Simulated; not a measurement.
**AlNi: 6 runs along one coordinate**

System: AlNi (4 atoms in the cell).
Method: DFT PBEsol, scalar-relativistic, plane waves, PAW, no spin polarisation.

The 6 runs differ only in the geometry, by a shift of atoms along one path in a fixed cell. The shift s is measured from run 4: Ni4 moves along the Cartesian direction (0.00, 0.00, 1.00), and Ni3 with it in fixed proportion. The structure derives from an entry of the Crystallography Open Database.

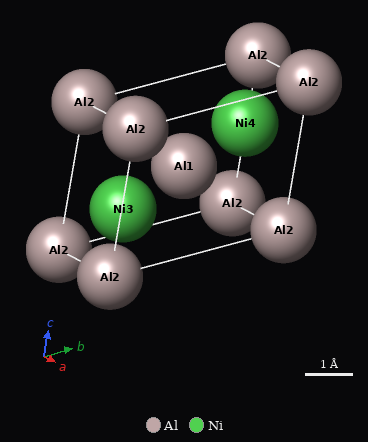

Figure 1. The structure of run 4 (spheres-only view of the cell of the calculation, seen slightly off an axis; atoms are numbered from 1 in the order of the input).

### Input of run 4
```yaml
crystal:
  lattice:
    - [-2.862165552, 0.0, -2.862165552]
    - [0.0, -2.862165552, -2.862165552]
    - [-2.862165552, -2.862165552, 0.0]
  atoms:
    - { symbol: Al, position: [0.5, 0.5, 0.5] }
    - { symbol: Al, position: [0.0, 0.0, 0.0] }
    - { symbol: Ni, position: [0.2578611805, 0.2578611805, 0.2421388195] }
    - { symbol: Ni, position: [0.7421388195, 0.7421388195, 0.7578611805] }
basis:
  ecutwfc: 420
kpoints:
  mp_grid: { grid: [18, 18, 18] }
hamiltonian:
  xc: pbesol
scf:
  occupations: { method: gaussian, width: 0.15 }
output:
  forces: true
  stress: true
  eigenvalues: true
```

Command:
```bash
dft run input.yaml --threads 2 --pin off --max-ram 5120MiB --backend cpu --events-out ev --progress --plain --runs-dir out
```

Run 3 differs from it as follows:
```diff
-    - { symbol: Ni, position: [0.2578611805, 0.2578611805, 0.2421388195] }
-    - { symbol: Ni, position: [0.7421388195, 0.7421388195, 0.7578611805] }
+    - { symbol: Ni, position: [0.255240787, 0.255240787, 0.244759213] }
+    - { symbol: Ni, position: [0.744759213, 0.744759213, 0.755240787] }
```

### Results, with one run withheld

```tsv
run	shift s of Ni4 (Å)	free energy per atom, from the lowest run given (meV)	pressure (GPa)	force along the path (eV/Å)
1	−0.1650	20.75	1.56	1.694
2	−0.1050	2.52	0.40	0.774
3	−0.0150	?	?	?
4	0.0000	0.00	0.23	−0.573
5	0.0450	9.92	0.88	−1.206
6	0.0600	14.88	1.19	−1.442
```

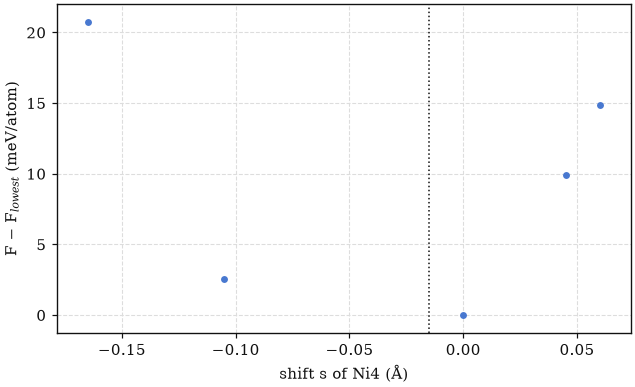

Figure 2. Free energy per atom of the runs given; the dotted line marks run 3.

What should run 3 give?

A cubic polynomial in the coordinate, fitted to the 5 runs given, misses them by at most 0.09 meV per atom. With x = s + 0.0330, it reads F = −3.1932 + 40.935 x + 1659.8 x² − 183.39 x³ (meV per atom). At run 3 it gives −1.92 meV per atom, and the run itself gives −1.78. The slope of the fit gives a force −dF/ds of −0.402 eV/Å along the path (summed over the atoms that move), and the printed forces give −0.378 eV/Å. The fit has its minimum at s = −0.0453 Å.

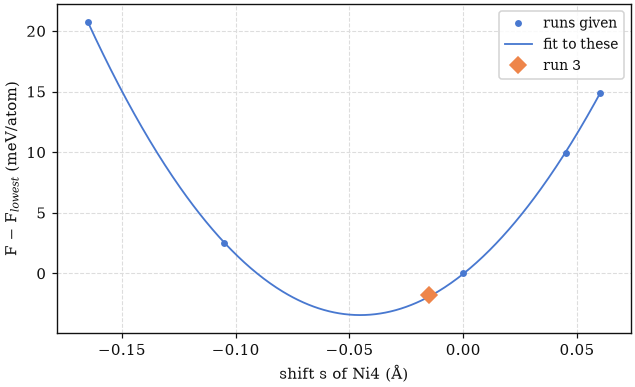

Figure 3. The fit and the withheld run.

### Output, shortened to warnings, some set-up lines, iterations and results (run 3)
```
Basis set: ecut = 420 eV, 941 PW (Γ), exchange–correlation on 60×60×60 points (8 copies of the dense FFT grid, shifted against one another)
Symmetry: 16 space group operations
k-points: 480 of 5832
Initial density: superposition of atomic densities (neutral atoms: chi_scale 0, normalization atom), corrected by the library's trained network
[...]
SCF iter   1: F=—  HF=-12661.744480 eV  |F-HF|=—  |Δ(HF+E_count)|=         —  Δρ=1.89e-2  dr2=9.68e-2  ethr=1.77e-3  ⟨swp⟩=5.2  Hψ=53211  notcnv=0
SCF iter   2: F=—  HF=-12661.731228 eV  |F-HF|=—  |Δ(HF+E_count)|=   1.33e-2  Δρ=3.78e-3  dr2=4.56e-3  ethr=2.31e-4  ⟨swp⟩=2.9  Hψ=23534  notcnv=0  defer=156
SCF iter   3: F=—  HF=-12661.730655 eV  |F-HF|=—  |Δ(HF+E_count)|=   5.73e-4  Δρ=1.07e-3  dr2=4.69e-4  ethr=1.09e-5  ⟨swp⟩=1.0  Hψ=12282  notcnv=0  defer=158
SCF iter   4: F=—  HF=-12661.730555 eV  |F-HF|=—  |Δ(HF+E_count)|=   9.98e-5  Δρ=1.50e-4  dr2=5.63e-6  ethr=1.12e-6  ⟨swp⟩=2.2  Hψ=18946  notcnv=0  defer=159
SCF iter   5: F=—  HF=-12661.730554 eV  |F-HF|=—  |Δ(HF+E_count)|=   5.80e-7  Δρ=4.24e-5  dr2=8.85e-7  ethr=1.34e-8  ⟨swp⟩=2.0  Hψ=19309  notcnv=0  defer=160
SCF iter   6: F=-12661.730554 eV  HF=-12661.730554 eV  |F-HF|=3.21e-8  |Δ(HF+E_count)|=   2.49e-7  Δρ=8.84e-6  dr2=4.55e-8  ethr=2.38e-10  ⟨swp⟩=4.4  Hψ=53050  notcnv=0
SCF 1 converged in 6 iterations: F = -12661.730554 eV  dr2 = 4.55e-8
SCF converged after 6 iterations
Free energy (F): -12661.730554 eV
Harris-Foulkes:  -12661.730554 eV  (|F-HF|=3.21e-8)
Internal energy: -12661.712733 eV  (E = F + TS)
E sigma→0 (E₀):  -12661.721643 eV
Entropy (-TS):   -0.017821 eV (-4.455 meV/atom)
Fermi energy:    14.190610 eV
--- Per-component energies (eV) ---
  E_band       = -663.159675
  E_kinetic    = 624.314707
  E_local      = -8839.406260  (includes V_loc(G=0)·N_el)
  E_nonlocal   = 1297.370944
  E_hartree    = 3801.246800
  E_xc         = -251.842450
  E_vxc        = -282.319151  (∫ρ·V_xc dr)
  E_paw        = -4105.553641  (= ΣΔE_a)
  E_vpaw       = -1065.629910  (= ΣTr[D̂ρ^β])
  E_aug_tail   = 0.000808  (compensation charges beyond the density's cutoff)
  E_ewald      = -5188.276497
  E_core_change = 0.432856  (= ΣΔE_core)
  E_smearing   = -0.017821  (= −TS)
  E_closure    = 0.000000  (closes the sum)
  Σ components = -12661.730554   (vs F -12661.730554, Δ=0.00e0)
--- Forces (eV/Å), atoms counted from 1 ---
  atom   1  Al     0.00000000     0.00000000    -0.00000000
  atom   2  Al     0.00000000    -0.00000000    -0.00000000
  atom   3  Ni     0.00000000     0.00000000     0.18915313
  atom   4  Ni     0.00000000     0.00000000    -0.18915313
  max |Σ_I F_I| component: 2.78e-17 eV/Å
--- Stress (GPa, compression-positive) ---
        0.077398       0.000000       0.000000
        0.000000       0.077398       0.000000
        0.000000       0.000000       0.185055
  P = ⅓ Tr σ = 0.1133 GPa (1.133 kbar)
```

Notes: The run has no spin polarisation, so a magnetic state may lie lower.

Timing: 6 timed runs behind this (PBEsol single point; inputs of 4 atoms) needed 12 s of wall time each, on 2 threads of Arm Neoverse V2. The hosts were shared with other jobs. The program was a development build.
